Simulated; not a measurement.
System CaSi2 (space group P-3m1, No. 164); source of the atomic positions: a calculation's input that goes back to an entry of the Crystallography Open Database (an earlier step may have relaxed or displaced it).

```
Ca Si
1.0
     3.84745    0.00000    0.00000
    -1.92373    3.33199    0.00000
     0.00000    0.00000    4.70526
Ca Si
1 2
Direct
  0.00000 0.00000 0.00000
  0.33333 0.66667 0.41360
  0.66667 0.33333 0.58640
```

Bonds are taken as Ca–Si below 3.2 Å and Si–Si below 2.7 Å. Simplification: prune 0- and 1-connected atoms, fold 2-connected ones into links.

Derive the underlying net.

The result is a uninodal 6-connected, three-periodic net: Ca and Si are 6-connected nodes. It is the pcu net, known from NaCl, ReO3 and the B-X framework of perovskite. It is a single net, without interpenetration.

```csv
node,links,point symbol,coordination sequence
Ca and Si,6,4^12.6^3,6 18 38 66
```

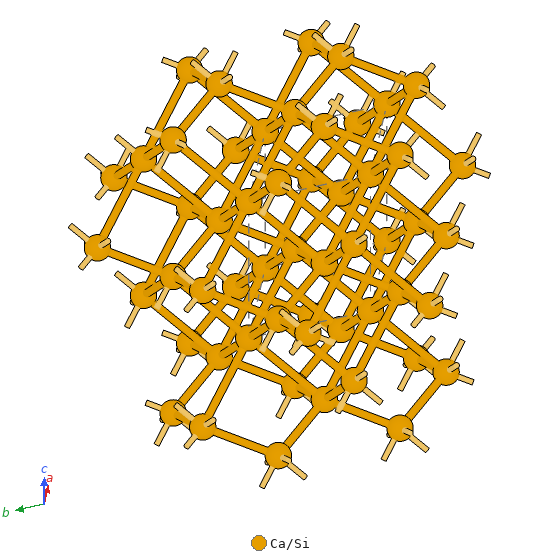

Nodes are coloured by topological kind. Short stubs are edges that leave the cut-out.

Cost: the LDA single point behind this (3 atoms in its input) took 5.7 s on one thread (processor not recorded). The program was a development build.
